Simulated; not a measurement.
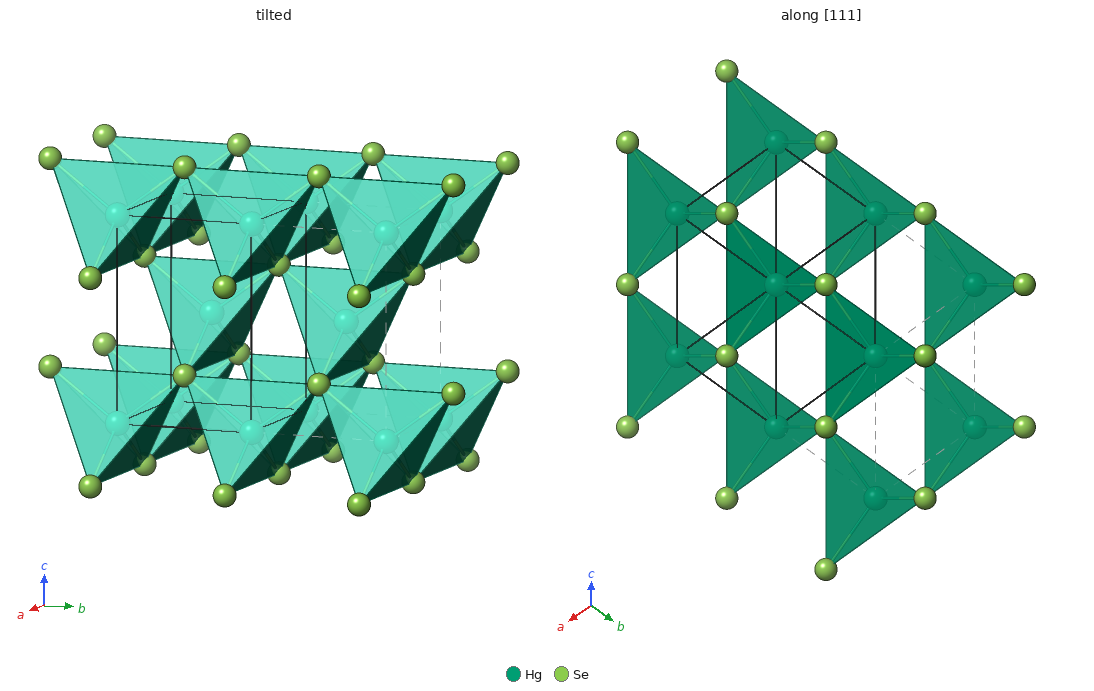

The figure gives a polyhedral picture of the atoms, viewed slightly off an axis and along [111]. The drawing covers 1×2×1 cells, and the solid lines enclose one conventional unit cell. Some atoms of the next cells are drawn as well.

The material is HgSe. The structure has I-4m2 (No. 119) symmetry and a body-centred tetragonal lattice. With Z = 2, the cell contains 2 Hg, 2 Se. The polyhedra are HgSe4 tetrahedra; they share corners. Hg is coordinated by four Se in a tetrahedral arrangement. Each Se has four Hg in a tetrahedral arrangement. The bonds build a three-dimensional framework.

The structure was taken from a structure as deposited in the Crystallography Open Database. The cell was then strained or its atoms displaced on purpose. The program was used for an electronic-structure calculation on it.

At this level of theory the cell isn't at rest (compressed, at 6 GPa), so its distances can differ from those at equilibrium, the more so the softer the solid.

Time and hardware: the run behind this (2 atoms in its input) needed 66 s (wall time) on one thread of Arm Neoverse V1, with a peak memory of 0.44 GiB. The host was shared, and the program was a development build.
